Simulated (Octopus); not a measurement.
System: CsCl-type CsAu, space group Pm-3m (No. 221), 2 atoms in the cell. The cell is scaled uniformly. Computed with Octopus 16.4: PBEsol, pseudodojo_pbesol (PseudoDojo 0.4, PBEsol), no spin polarisation, no spin-orbit coupling, 6×6×6 k mesh, Fermi-Dirac smearing of 0.05 eV.

At a = 4.258 Å the lowest conduction levels at the points plotted lie 0.90 eV (X), 1.54 eV (R), 3.51 eV (M) and 4.02 eV (Γ) above the valence top at R.

How does each level move from a = 4.171 Å to a = 4.342 Å?

Answer. X rises by 0.18 eV, R rises by 0.33 eV, M falls by 0.15 eV and Γ rises by 0.05 eV. Straight lines against ln V have slopes of +1.5 eV at X, +2.8 eV at R, −1.3 eV at M and +0.4 eV at Γ. The lowest is the one at X, over the whole range, so among these points the gap stays indirect.

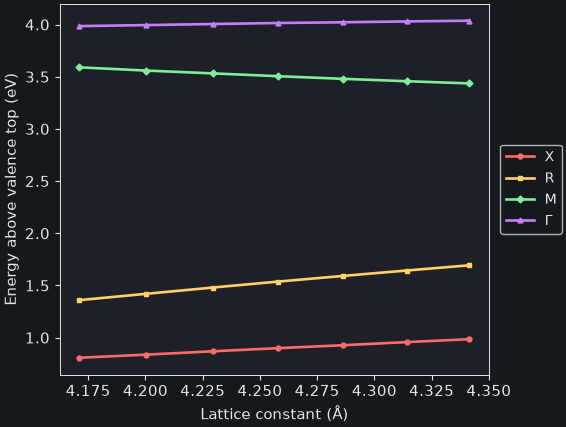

Lowest conduction level at each named k point, counted from the valence-band top at R.

```csv
cell,X (eV),R (eV),M (eV),Γ (eV)
a = 4.171 Å,0.81,1.36,3.59,3.99
a = 4.200 Å,0.84,1.42,3.56,4.00
a = 4.229 Å,0.87,1.48,3.53,4.00
a = 4.258 Å,0.90,1.54,3.51,4.02
a = 4.286 Å,0.93,1.59,3.48,4.02
a = 4.314 Å,0.96,1.64,3.46,4.03
a = 4.342 Å,0.99,1.69,3.44,4.04
```

Spin-orbit coupling is left out, which matters for Au and Cs. LDA, GGA and most meta-GGA functionals understate gaps.

Wall-clock times with 2 atoms in the input: PBEsol single point, 6 min; PBEsol equation of state (6 runs), 5.7 to 6.4 min each. They ran on one thread of Arm Neoverse V1. Launch command: `OMP_NUM_THREADS=1 octopus > out.log`. This isn't a like-for-like benchmark. The hosts were shared, so the times are rough.
